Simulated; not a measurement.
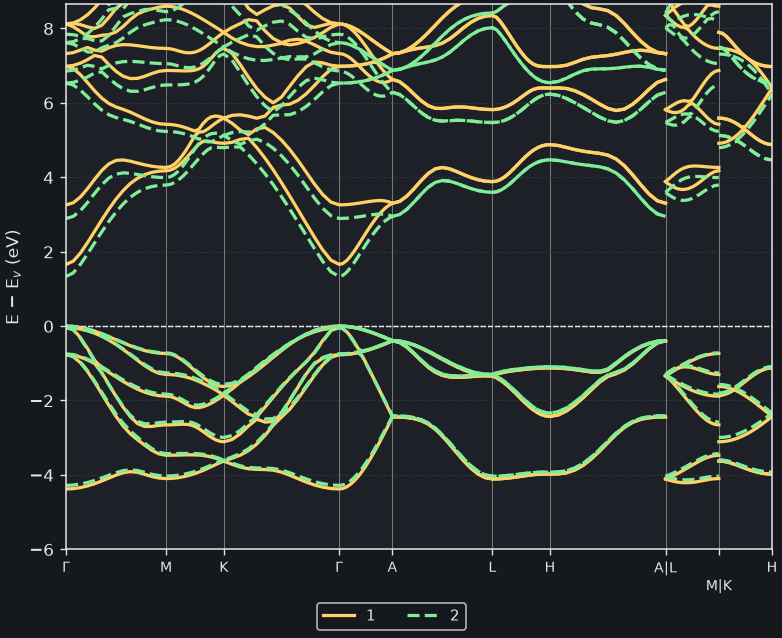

Band structures of wurtzite CdS, space group P6_3mc (No. 186), 4 atoms in the cell (a = 4.150 Å, c = 6.737 Å (hexagonal axes)), by two methods on the same cell. Each is counted from its own valence-band top.

Question: Which curve is which? The methods: revPBE, r2SCAN.

Answer: 1 is r2SCAN; 2 is revPBE. r2SCAN gives a gap of 1.66 eV along the path and revPBE gives a gap of 1.33 eV along the path.

Settings. r2SCAN: built-in PAW, no spin polarisation, no spin-orbit coupling, 7×7×4 k mesh, 500 eV cutoff, Fermi-Dirac smearing of 0.05 eV. revPBE: built-in PAW, no spin polarisation, no spin-orbit coupling, 7×7×4 k mesh, 420 eV cutoff, Fermi-Dirac smearing of 0.05 eV.

The cell is at 4 GPa in revPBE and 1 GPa in r2SCAN. The PAW data sets were made with another functional. LDA, GGA and most meta-GGA functionals understate gaps.

Time and hardware: of two timed runs behind this (inputs of 4 atoms), the shorter took 32 s of wall time and the longer 33 s, on 2 threads of Intel Xeon at 2.5 GHz (Skylake/Cascade Lake). The hosts were shared, so the times are rough. The program was a development build.
